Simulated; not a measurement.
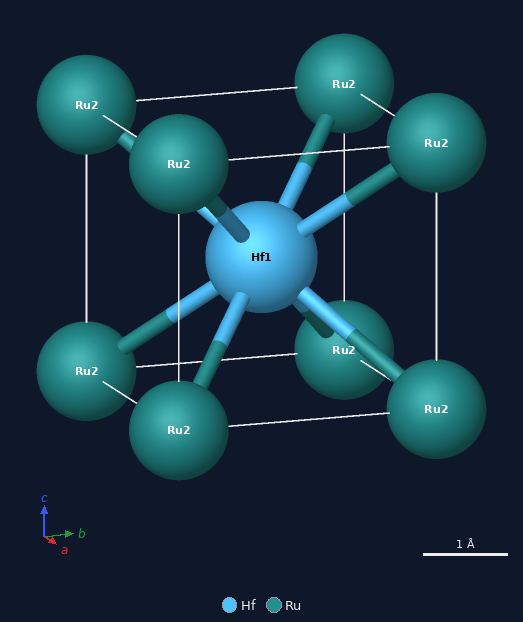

**Figure 1.** The input geometry of run 1 (ball-and-stick view of the cell of the calculation, seen slightly off an axis; atoms are numbered from 1 in the order of the input). Near neighbours in the crystal (not all of them lie inside the picture): Hf has 8 Ru at 2.85 Å; Ru has 8 Hf at 2.85 Å.

**Two runs on HfRu**

System: HfRu (Pm-3m, 2 atoms in the cell).
Method of run 1: DFT PBEsol, scalar-relativistic, plane waves, PAW, no spin polarisation.

The structure was made by swapping elements on the sites of another compound; it need not be a known phase. Text and figures count atoms from 1; the logs count them from 0 in places.

**Input file, run 1**
```yaml
crystal:
  lattice:
    - [3.2887982235, 0.0, 0.0]
    - [0.0, 3.2887982235, 0.0]
    - [0.0, 0.0, 3.2887982235]
  atoms:
    - { symbol: Hf, position: [0.5, 0.5, 0.5] }
    - { symbol: Ru, position: [0.0, 0.0, 0.0] }
basis:
  ecutwfc: 420
kpoints:
  mp_grid: { grid: [12, 12, 12] }
hamiltonian:
  xc: pbesol
scf:
  occupations: { method: gaussian, width: 0.1 }
output:
  forces: true
  stress: true
  eigenvalues: true
  populations: true
```

Hardware: 1 thread of an Arm (aarch64) CPU, shared host.

**Output, shortened to warnings, some set-up lines, iterations and results (run 1)**
```
Basis set: ecut = 420 eV, 739 PW (Γ), exchange–correlation on 48×48×48 points (8 copies of the dense FFT grid, shifted against one another)
Symmetry: 48 space group operations
k-points: 84 of 1728
Initial density: superposition of atomic densities (neutral atoms: chi_scale 0, normalization atom), corrected by the library's trained network
[...]
SCF iter   1: F=—  HF=-21415.954372 eV  |F-HF|=—  |Δ(HF+E_count)|=         —  Δρ=1.54e-2  dr2=1.51e-1  ethr=1.77e-3  ⟨swp⟩=5.2  Hψ=8793  notcnv=0
SCF iter   2: F=—  HF=-21415.941206 eV  |F-HF|=—  |Δ(HF+E_count)|=   1.32e-2  Δρ=7.29e-3  dr2=3.81e-2  ethr=3.58e-4  ⟨swp⟩=1.0  Hψ=2860  notcnv=0
SCF iter   3: F=—  HF=-21415.936677 eV  |F-HF|=—  |Δ(HF+E_count)|=   4.53e-3  Δρ=1.16e-3  dr2=4.91e-4  ethr=9.07e-5  ⟨swp⟩=1.9  Hψ=2225  notcnv=0  defer=3
SCF iter   4: F=—  HF=-21415.936643 eV  |F-HF|=—  |Δ(HF+E_count)|=   3.36e-5  Δρ=4.55e-4  dr2=1.23e-4  ethr=1.17e-6  ⟨swp⟩=2.3  Hψ=3760  notcnv=0  defer=3
SCF iter   5: F=—  HF=-21415.936489 eV  |F-HF|=—  |Δ(HF+E_count)|=   1.54e-4  Δρ=1.75e-4  dr2=6.20e-6  ethr=2.93e-7  ⟨swp⟩=2.0  Hψ=3789  notcnv=0  defer=3
SCF iter   6: F=—  HF=-21415.936491 eV  |F-HF|=—  |Δ(HF+E_count)|=   2.20e-6  Δρ=4.63e-5  dr2=2.52e-7  ethr=1.48e-8  ⟨swp⟩=2.0  Hψ=3810  notcnv=0  defer=4
SCF iter   7: F=-21415.936491 eV  HF=-21415.936491 eV  |F-HF|=4.10e-8  |Δ(HF+E_count)|=   5.79e-8  Δρ=1.66e-5  dr2=7.10e-8  ethr=2.38e-10  ⟨swp⟩=6.9  Hψ=9167  notcnv=0
SCF 1 converged in 7 iterations: F = -21415.936491 eV  dr2 = 7.10e-8
SCF converged after 7 iterations
Free energy (F): -21415.936491 eV
Harris-Foulkes:  -21415.936491 eV  (|F-HF|=4.10e-8)
Internal energy: -21415.934074 eV  (E = F + TS)
E sigma→0 (E₀):  -21415.935282 eV
Entropy (-TS):   -0.002417 eV (-1.209 meV/atom)
Fermi energy:    21.311132 eV
--- Per-component energies (eV) ---
  E_band       = -14.145545
  E_kinetic    = 936.486355
  E_local      = -6285.294606  (includes V_loc(G=0)·N_el)
  E_nonlocal   = -892.815547
  E_hartree    = 2767.879138
  E_xc         = -486.609918
  E_vxc        = -503.781981  (∫ρ·V_xc dr)
  E_paw        = -10207.404749  (= ΣΔE_a)
  E_vpaw       = 1195.503322  (= ΣTr[D̂ρ^β])
  E_aug_tail   = -0.000191  (compensation charges beyond the density's cutoff)
  E_ewald      = -7249.678943
  E_core_change = 1.504388  (= ΣΔE_core)
  E_smearing   = -0.002417  (= −TS)
  E_closure    = -0.000000  (closes the sum)
  Σ components = -21415.936491   (vs F -21415.936491, Δ=0.00e0)
--- Forces (eV/Å), atoms counted from 1 ---
  atom   1  Hf     0.00000000    -0.00000000     0.00000000
  atom   2  Ru    -0.00000000    -0.00000000     0.00000000
  max |Σ_I F_I| component: 8.94e-30 eV/Å
--- Stress (GPa, compression-positive) ---
      -13.476439       0.000000       0.000000
        0.000000     -13.476439       0.000000
        0.000000       0.000000     -13.476439
  P = ⅓ Tr σ = -13.4764 GPa (-134.764 kbar)
--- Löwdin populations: 2 sites ---
  site symbol       q [e]
     0     Hf     25.7049
     1     Ru     16.1210
  spilling = 0.004145 (of n_electrons = 42.000000)
```

Run 2 used a changed input.

**The two runs side by side**

```tsv
quantity	run 1	run 2
outcome	converged	converged
free energy per atom (eV)	−10707.9682	−10707.9438
energy per atom, smearing taken to zero (eV)	−10707.9676	−10707.9424
gap on the mesh (eV)	0.00	0.00
pressure (GPa)	−13.48	−13.03
largest force (eV/Å)	0.000	0.000
SCF iterations	7	7
irreducible k-points	84	20
plane waves at Γ	739	739
wall time (shared host)	5 s	1.5 s
```

What was changed in the input?

The change (lines with − go, lines with + come):
```diff
-  mp_grid: { grid: [12, 12, 12] }
+  mp_grid: { grid: [6, 6, 6] }
-  populations: true
```

The free energy of run 2 is 24.4 meV per atom higher, which measures how much it depends on this numerical setting. The pressure goes from −13.48 to −13.03 GPa. The number of SCF iterations is the same. The irreducible k-points go from 84 to 20.

**Output, shortened to warnings, some set-up lines, iterations and results (run 2)**
```
Basis set: ecut = 420 eV, 739 PW (Γ), exchange–correlation on 48×48×48 points (8 copies of the dense FFT grid, shifted against one another)
Symmetry: 48 space group operations
k-points: 20 of 216
Initial density: superposition of atomic densities (neutral atoms: chi_scale 0, normalization atom), corrected by the library's trained network
[...]
SCF iter   1: F=—  HF=-21415.904840 eV  |F-HF|=—  |Δ(HF+E_count)|=         —  Δρ=1.63e-2  dr2=1.72e-1  ethr=1.77e-3  ⟨swp⟩=5.3  Hψ=2015  notcnv=0
SCF iter   2: F=—  HF=-21415.892552 eV  |F-HF|=—  |Δ(HF+E_count)|=   1.23e-2  Δρ=7.97e-3  dr2=4.53e-2  ethr=4.10e-4  ⟨swp⟩=1.1  Hψ=681  notcnv=0
SCF iter   3: F=—  HF=-21415.887839 eV  |F-HF|=—  |Δ(HF+E_count)|=   4.71e-3  Δρ=1.40e-3  dr2=1.13e-3  ethr=1.08e-4  ⟨swp⟩=1.6  Hψ=523  notcnv=0  defer=2
SCF iter   4: F=—  HF=-21415.887742 eV  |F-HF|=—  |Δ(HF+E_count)|=   9.75e-5  Δρ=4.20e-4  dr2=9.43e-5  ethr=2.68e-6  ⟨swp⟩=2.0  Hψ=815  notcnv=0  defer=2
SCF iter   5: F=—  HF=-21415.887604 eV  |F-HF|=—  |Δ(HF+E_count)|=   1.38e-4  Δρ=2.34e-4  dr2=1.01e-5  ethr=2.25e-7  ⟨swp⟩=2.0  Hψ=923  notcnv=0  defer=2
SCF iter   6: F=—  HF=-21415.887603 eV  |F-HF|=—  |Δ(HF+E_count)|=   5.49e-7  Δρ=1.09e-4  dr2=4.72e-6  ethr=2.41e-8  ⟨swp⟩=2.0  Hψ=931  notcnv=0  defer=2
SCF iter   7: F=-21415.887602 eV  HF=-21415.887602 eV  |F-HF|=6.28e-9  |Δ(HF+E_count)|=   6.66e-7  Δρ=1.78e-5  dr2=3.66e-8  ethr=2.38e-10  ⟨swp⟩=5.8  Hψ=2362  notcnv=0
SCF 1 converged in 7 iterations: F = -21415.887602 eV  dr2 = 3.66e-8
SCF converged after 7 iterations
Free energy (F): -21415.887602 eV
Harris-Foulkes:  -21415.887602 eV  (|F-HF|=6.28e-9)
Internal energy: -21415.882037 eV  (E = F + TS)
E sigma→0 (E₀):  -21415.884820 eV
Entropy (-TS):   -0.005565 eV (-2.783 meV/atom)
Fermi energy:    21.397449 eV
--- Per-component energies (eV) ---
  E_band       = -13.918235
  E_kinetic    = 936.653871
  E_local      = -6285.656608  (includes V_loc(G=0)·N_el)
  E_nonlocal   = -892.719631
  E_hartree    = 2768.122287
  E_xc         = -486.632614
  E_vxc        = -503.806265  (∫ρ·V_xc dr)
  E_paw        = -10207.474597  (= ΣΔE_a)
  E_vpaw       = 1195.362677  (= ΣTr[D̂ρ^β])
  E_aug_tail   = -0.000191  (compensation charges beyond the density's cutoff)
  E_ewald      = -7249.678943
  E_core_change = 1.504388  (= ΣΔE_core)
  E_smearing   = -0.005565  (= −TS)
  E_closure    = 0.000000  (closes the sum)
  Σ components = -21415.887602   (vs F -21415.887602, Δ=0.00e0)
--- Forces (eV/Å), atoms counted from 1 ---
  atom   1  Hf     0.00000000    -0.00000000     0.00000000
  atom   2  Ru     0.00000000    -0.00000000     0.00000000
  max |Σ_I F_I| component: 6.39e-29 eV/Å
--- Stress (GPa, compression-positive) ---
      -13.031749       0.000000       0.000000
       -0.000000     -13.031749      -0.000000
        0.000000      -0.000000     -13.031749
  P = ⅓ Tr σ = -13.0317 GPa (-130.317 kbar)
```

For both runs: Spin–orbit coupling is left out, which matters for Hf. For run 1: The cell is under a tension of 13.5 GPa at this level, so it is not at its equilibrium volume. For run 2: The cell is under a tension of 13.0 GPa at this level, so it is not at its equilibrium volume.
